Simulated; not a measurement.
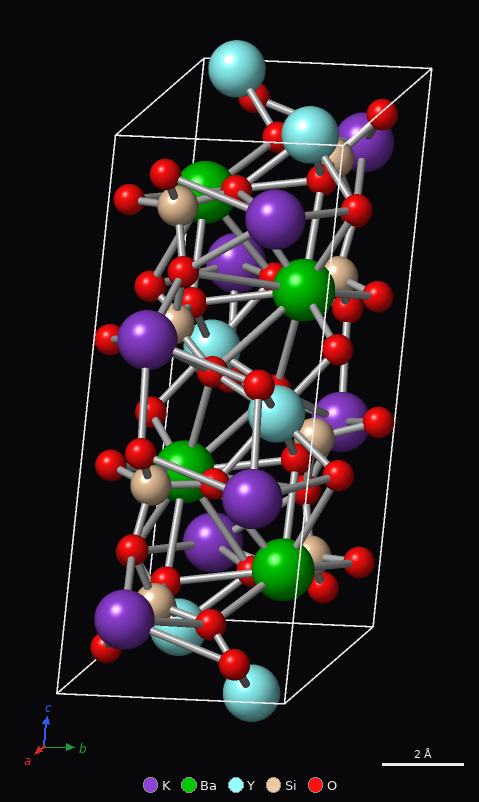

The image is a ball-and-stick drawing of a crystal, viewed slightly off an axis. The edges of the conventional unit cell are marked.

The composition is KBaYSi₂O₇.

Q: What does the coordination shell of Si look like?

A: Each Si has four O in a tetrahedral arrangement at about 1.6 to 1.7 Å.

Q: Describe the environment of the Y atoms.

A: Each Y has six O in a distorted octahedral arrangement at about 2.2 to 2.3 Å.

Q: What kind of network do the bonds form?

A: The bonds build a three-dimensional framework.

The model was built from a structure listed in the Materials Project. Earlier steps of the study may have refined or changed the cell and positions. It was run through an electronic-structure code as a DFT input.

At this level of theory the cell isn't at rest (stretched, at -4 GPa), so its distances can differ from those at equilibrium, the more so the softer the solid.

The run behind this (48 atoms in its input) took 3.8 min on one thread of Intel Xeon 6975P-C (Granite Rapids), with a peak memory of 2.8 GiB. The host was shared with other jobs. The program was a development build.
